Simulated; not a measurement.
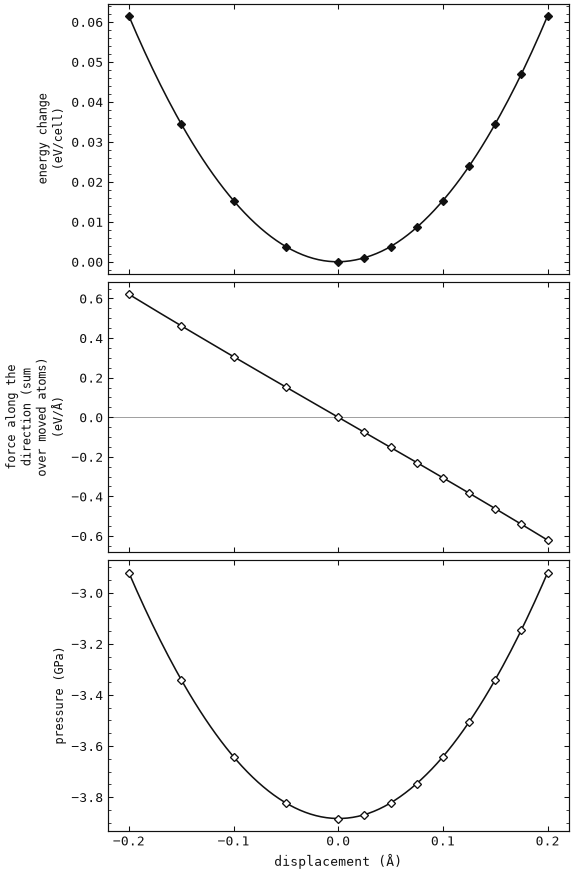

The plot gives the computed energy change, force along the direction (sum over moved atoms) and pressure against displacement for ScCu, space group Pm-3m (No. 221).

Cell as given: a = 3.256 Å, b = 3.256 Å, c = 3.256 Å, α = 90.00°, β = 90.00°, γ = 90.00°; 2 atoms.

Computed with an electronic-structure code: all atoms of one element of a crystal moved along a line, all else fixed, by plane-wave density functional theory with PAW datasets, free energies less that of the undisturbed cell, pressure positive in compression; scalar-relativistic. Level: PBEsol, no spin polarisation.

- wave cutoff: 420 eV
- k mesh: 14×14×14
- occupations: Gaussian
- smearing width: 0.15 eV
- k shift: (0, 0, 0) (mesh steps)
- start: as given
- moved element: Cu
- direction: (0, 0, 1) (Cartesian unit vector)

The points at displacement −0.15, −0.05, 0.1 and 0.2 follow from computed ones by symmetry.

Tabulate the plotted points.

| displacement (Å) | energy change (eV/cell) | force along the direction (sum over moved atoms) (eV/Å) | pressure (GPa) |
| --- | --- | --- | --- |
| −0.200 | 0.0615 | 0.62 | −2.921 |
| −0.150 | 0.0345 | 0.46 | −3.340 |
| −0.100 | 0.0153 | 0.31 | −3.642 |
| −0.050 | 0.0038 | 0.15 | −3.823 |
| 0.000 | 0.0000 | 0.00 | −3.884 |
| 0.025 | 0.0010 | −0.08 | −3.869 |
| 0.050 | 0.0038 | −0.15 | −3.823 |
| 0.075 | 0.0086 | −0.23 | −3.747 |
| 0.100 | 0.0153 | −0.31 | −3.642 |
| 0.125 | 0.0239 | −0.38 | −3.506 |
| 0.150 | 0.0345 | −0.46 | −3.340 |
| 0.175 | 0.0470 | −0.54 | −3.145 |
| 0.200 | 0.0615 | −0.62 | −2.921 |

Keep in mind: reference crystal is not relaxed.

Cost: 9 of the runs behind this (PBEsol single point; inputs of 2 atoms) took 2.1 to 11 s of wall time each (median 7.4 s), on one thread of Intel Xeon 6975P-C (Granite Rapids). Launch command: `dft run input.yaml --threads 1 --pin off --max-ram 2560MiB --backend cpu --events-out ev --progress --plain --runs-dir out`. The hosts were shared, so the times are rough. The program was a development build.
